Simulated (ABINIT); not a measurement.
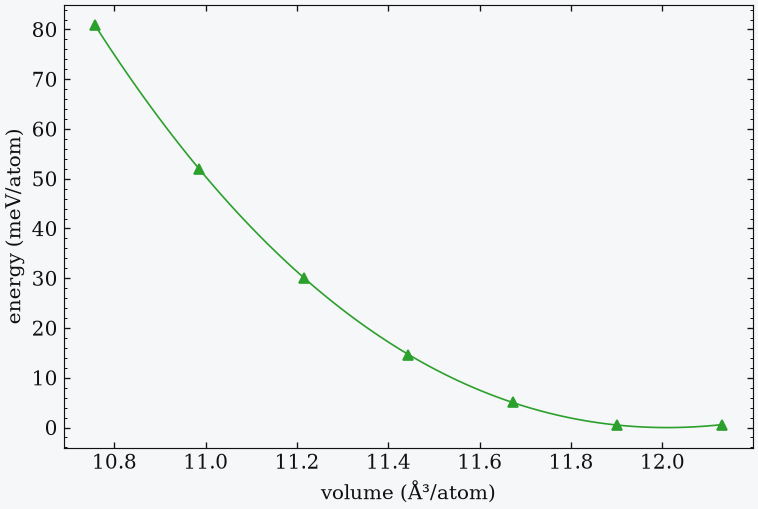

The plot gives the computed energy against volume for GaN, space group F-43m (No. 216).

Starting cell:
```xyz
2
Lattice="0.0000 2.2535 2.2535 2.2535 0.0000 2.2535 2.2535 2.2535 0.0000" Properties=species:S:1:pos:R:3 pbc="T T T"
Ga    0.0000    0.0000    0.0000
N     1.1268    1.1268    1.1268
```

How it was computed, with ABINIT 10.8.3: plane-wave DFT, no spin polarisation; energies at scaled volumes of the given cell, shape and fractions fixed, counted from the fit's minimum, third-order Birch-Murnaghan fit. Level: revPBE.

k mesh 10×10×10; occupations Fermi–Dirac; smearing width 0.05 eV; potentials JTH PAW PBE v2.0; wave cutoff 680.3 eV; program settings ecut fine grid 1278.94 eV.

Tabulate the plotted points.

| volume (Å³/atom) | energy (meV/atom) |
| --- | --- |
| 10.76 | 80.87 |
| 10.99 | 51.89 |
| 11.21 | 30.09 |
| 11.44 | 14.65 |
| 11.67 | 5.03 |
| 11.90 | 0.49 |
| 12.13 | 0.60 |

Keep in mind: pressures at fixed basis lie under the slope of the energies; the cutoff is too low for a sound stress, which is left out.

Cost: the revPBE equation of state behind this (2 atoms in its input) took 2.1 min on one thread of Arm Neoverse V1. The command was `abinit run.abi > log 2>&1`. The host was shared with other jobs.
